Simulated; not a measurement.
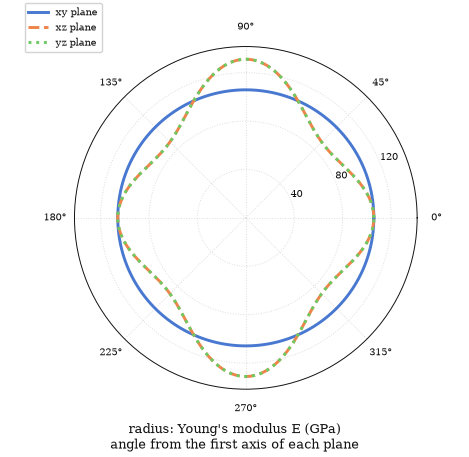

The picture above shows the Young's modulus as a function of direction in the xy, xz and yz planes.

How it was computed, with an electronic-structure code: elastic stress-strain coefficients at zero temperature from small strains of the given cell, Voigt order xx yy zz yz xz xy, Cartesian axes of the cell vectors; plane waves with PAW datasets, Γ-centred k mesh. Level: PBE, no spin polarisation.

### For which of these solids was it computed?
A. BP, F-43m (No. 216), 11.8 Å³/atom, ions relaxed
B. C, Fd-3m (No. 227), 5.7 Å³/atom, ions relaxed
C. GaAs, P6_3mc (No. 186), 23.7 Å³/atom, ions relaxed

C, GaAs: E along x, y, z: 106, 106, 131 GPa. The others give: BP, E along x, y, z: 313, 313, 313 GPa; C, E along x, y, z: 1030, 1030, 1030 GPa.

For GaAs, limits of the calculation: a crossing between the sampled k points may be missed.

Run times: 3 timed runs behind this (PBE elastic-constant; inputs of 2 to 4 atoms) took 9.8 s to 17 min of wall time each, on one thread of Arm Neoverse V1 or Arm Neoverse V2. The hosts were shared, so the times are rough. The program was a development build.
